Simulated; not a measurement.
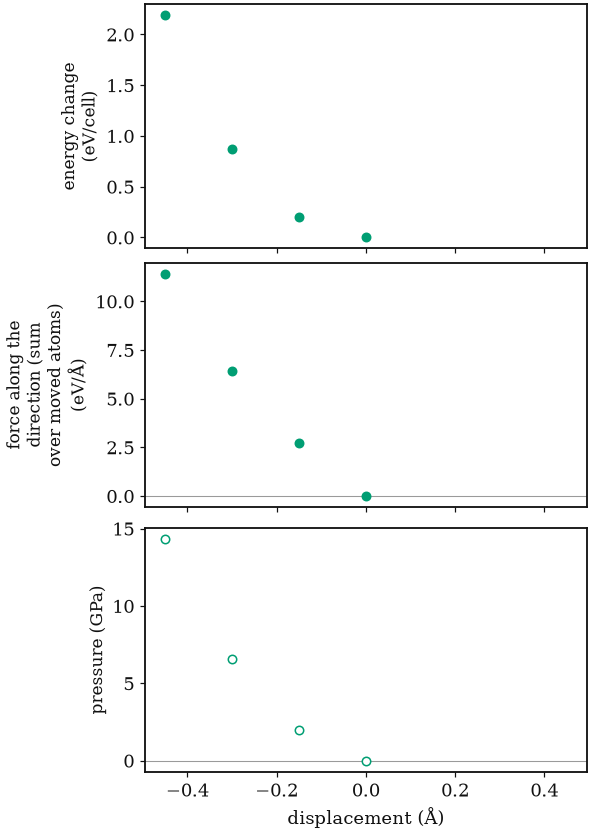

The plot gives the computed energy change, force along the direction (sum over moved atoms) and pressure against displacement for Nb₂O₅, space group C2 (No. 5).

Structure:
```xyz
7
Lattice="3.0453 -2.5762 0.0038 3.0453 2.5762 0.0038 -2.7523 0.0000 5.0638" Properties=species:S:1:pos:R:3 pbc="T T T"
Nb    2.9867    0.2039    3.5791
Nb    0.3516    0.2039    1.4923
O     1.6691   -1.1247    2.5357
O     0.7978    1.1004    3.2795
O    -1.5809    0.3195    4.8800
O     4.9192    0.3195    0.1915
O     2.5405    1.1004    1.7919
```

Method: one atom of a crystal moved along a line, all else fixed, by plane-wave density functional theory with PAW datasets, free energies less that of the undisturbed cell, pressure positive in compression; scalar-relativistic. Level: r2SCAN, no spin polarisation.

- wave cutoff: 500 eV
- k mesh: 8×8×6
- occupations: Gaussian
- smearing width: 0.05 eV
- k shift: (0, 0, 0) (mesh steps)
- start: relaxed
- moved atom: 4
- direction: (0.5774, 0.5774, 0.5774) (Cartesian unit vector)

The points at displacement 0.30 Å and 0.45 Å are left out of the plot. What values does the calculation give there?

| displacement (Å) | energy change (eV/cell) | force along the direction (sum over moved atoms) (eV/Å) | pressure (GPa) |
| --- | --- | --- | --- |
| 0.30 | 0.61 | −3.8 | 1.1 |
| 0.45 | 1.28 | −5.2 | 3.2 |

Run times: 6 of the runs behind this (r2SCAN single point; inputs of 7 atoms) took 29 to 96 s of wall time each (median 87 s), on 2 threads of Arm Neoverse V2 or Intel Xeon at 2.5 GHz (Skylake/Cascade Lake). Launch command: `dft run input.yaml --threads 2 --pin off --max-ram 5120MiB --backend cpu --events-out ev --progress --plain --runs-dir out`. The hosts were shared with other jobs. The program was a development build.
